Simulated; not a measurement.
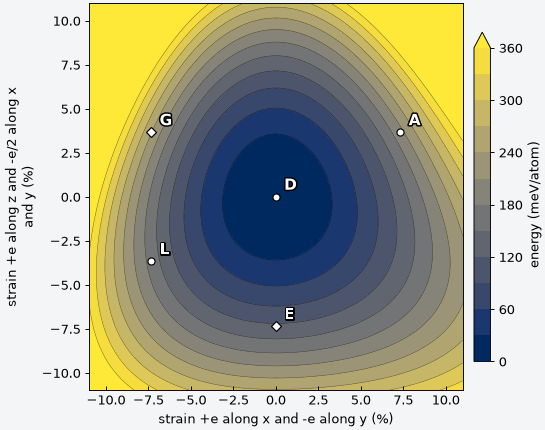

Rh (P6_3/mmc, No. 194; 4 atoms in the cell). The energy is mapped over two homogeneous strains (x along [1 0 0], y along [1 2 0], z along [0 0 1] of the conventional cell). The first coordinate is: strain +e along x and -e along y; the second: strain +e along z and -e/2 along x and y. Nothing is relaxed (fractional coordinates fixed). The grid has 7 × 7 points. Points are written as (first, second). All energies are given in meV/atom relative to the lowest grid point. The calculation used DFT PBEsol, scalar-relativistic, plane waves, PAW. Settings: cutoff 420 eV, k-mesh 18×18×6 in the order of the run's cell vectors, gaussian smearing 0.15 eV, no spin polarisation.

The picture shows filled contours, one colour for all values above the top of the scale, lettered points. Between grid points the surface is interpolated.

Question: Which space group has the cell at each letter?

Answer: A: Cmcm; D: P6_3/mmc; E: P6_3/mmc; G: Cmcm; L: Cmcm.

Question: What kind of point is each of A, D, E, G, L: minimum, saddle, maximum or slope?

Answer: A: on a slope; D: minimum; E: on a slope; G: on a slope; L: on a slope. (In these two coordinates alone; a stationary point may lie a little off the grid point.)

PAW datasets: the set soft_1.

Run time: the run behind this (4 atoms in its input) took 17 min (wall time) on 2 threads of Arm Neoverse V1. Command: `dft run input.yaml --threads 2 --pin off --max-ram 4096MiB --backend cpu --events-out ev --progress --plain --runs-dir out`. The host was shared, and the program was a development build.
